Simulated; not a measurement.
Consider TiNb₃Al₂C₂.

Space group P3m1. The cell comes from a database of computed structures, not from a measurement.

The calculation's input:

```
crystal:
  lattice:
    - [3.1181082254, 0.0, 0.0]
    - [-1.5590541127, 2.7003609349, 0.0]
    - [0.0, 0.0, 13.860745]
  atoms:
    - { symbol: Ti, position: [0.0, 0.0, 0.41481] }
    - { symbol: Al, position: [0.0, 0.0, 0.749751] }
    - { symbol: Al, position: [0.66666667, 0.33333333, 0.251563] }
    - { symbol: Nb, position: [0.66666667, 0.33333333, 0.587891] }
    - { symbol: Nb, position: [0.66666667, 0.33333333, 0.910512] }
    - { symbol: Nb, position: [0.0, 0.0, 0.08966] }
    - { symbol: C, position: [0.33333333, 0.66666667, 0.495662] }
    - { symbol: C, position: [0.33333333, 0.66666667, 0.000152] }
basis:
  ecutwfc: 500
  fft_grid_basis: typed
kpoints:
  mp_grid: { grid: [12, 12, 4] }
hamiltonian:
  xc: pbe
scf:
  occupations: { method: gaussian, width: 0.05 }
output:
  forces: true
  stress: true
  eigenvalues: true
  bader: true
  write_density: true
  volumetric_format: npy
  elf: true
```

Command:

```sh
dft run input.yaml --threads 2 --pin off --max-ram 4096MiB --backend cpu --events-out ev --progress --plain --runs-dir out
```

The picture shows the conventional cell (a = 3.12 Å, b = 3.12 Å, c = 13.86 Å, α = 90.00°, β = 90.00°, γ = 120.00°).

These are results of an electronic-structure code, DFT PBE, scalar-relativistic, plane waves, PAW, not measurements.

> Predict the deformation density (crystal less neutral atoms): where will charge gather?

C–Ti (2.12 Å): Δρ is +0.07 e/Å³ at the midpoint (close to a masked core, so read it with care).
C–Nb (2.19 Å): Δρ is +0.03 e/Å³ at the midpoint (close to a masked core, so read it with care).
Al–Nb (2.86 Å): Δρ is +0.03 e/Å³ at the midpoint.
Al–Ti (2.89 Å): Δρ is +0.02 e/Å³ at the midpoint.
Over the whole cell, outside the masked cores, the largest gain lies at the edge of the masked core of C, and the largest loss lies at the edge of the masked core of Nb.
The rearranged charge, half the integral of |Δρ|, is about 0.28 e an atom.
Bader charges: Ti +1.35, Al −0.45 to −0.24, Nb +0.98 and C −1.85 to −1.75 e.

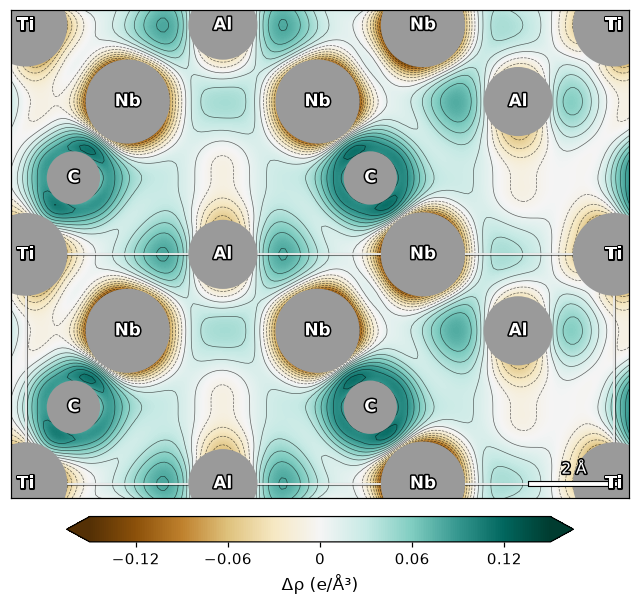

Computed deformation density: a map on the (110) plane of the conventional cell, with grey discs over the atomic cores.

Cores are masked to 1.0 Å (Ti), 0.8 Å (Al), 1.0 Å (Nb) and 0.6 Å (C).

Core electrons are frozen (PAW), so the fields are smoothed inside the atomic spheres.

Run time: 81 s on 2 threads of Intel(R) Xeon(R) Platinum 8259CL CPU @ 2.50GHz (Skylake/Cascade Lake), on a shared host, peak memory 0.67 GiB.
